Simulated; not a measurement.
```
CELL_PARAMETERS angstrom
3.03910 0.00000 0.00000
-1.51955 2.63194 0.00000
0.00000 0.00000 18.59000
ATOMIC_POSITIONS crystal
Ag 0.00000 0.00000 0.00000
Ag 0.66667 0.33333 0.33333
Ag 0.33333 0.66667 0.66667
Fe 0.33333 0.66667 0.16667
Fe 0.00000 0.00000 0.50000
Fe 0.66667 0.33333 0.83333
O 0.66667 0.33333 0.22213
O 0.33333 0.66667 0.55547
O 0.00000 0.00000 0.88880
O 0.00000 0.00000 0.11120
O 0.66667 0.33333 0.44453
O 0.33333 0.66667 0.77787
```

Space group R-3m; computed pressure about −4 GPa in this cell; spin-polarised.

The calculation used an electronic-structure code, Kohn-Sham DFT of a periodic cell, HSEsol, built-in PAW.

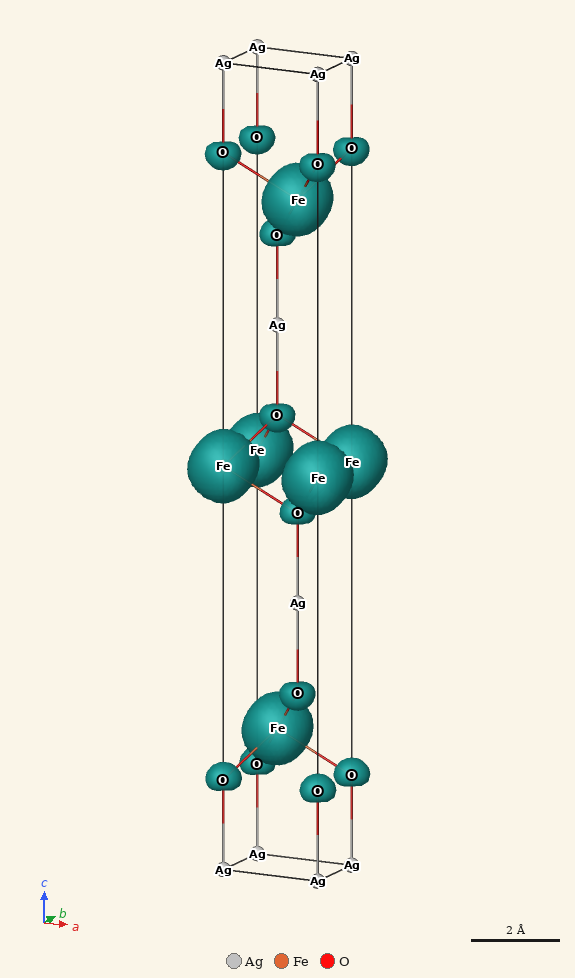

FeAgO₂. Isosurfaces of the magnetisation density (up minus down) at +0.3 (teal) and −0.3 e/Å³ (pink), seen at an oblique angle. Sticks mark near contacts.

In a PAW calculation such maps are meaningful between the atoms, not at the nuclei.

### Which atoms carry the moments, and with what signs?

The largest spin moments sit on Fe: +4.1 μB (×3) in one cell of 12 atoms, with smaller moments on other sites: O (up to +0.30 μB): parallel main moments, as the calculation's own cell holds one site of this kind. The cell of the calculation (4 atoms) carries 5.0 μB of net spin moment. Only one sign reaches the isovalue.

Timing: the HSEsol band structure behind this (4 atoms in its input) took 5.4 min of wall time on 2 threads of Intel Xeon 6975P-C (Granite Rapids), with a peak memory of 1.8 GiB. Command: `dft run input.yaml --threads 2 --pin off --max-ram 5632MiB --backend cpu --events-out ev --progress --plain --runs-dir out`. The host was shared, and the program was a development build.
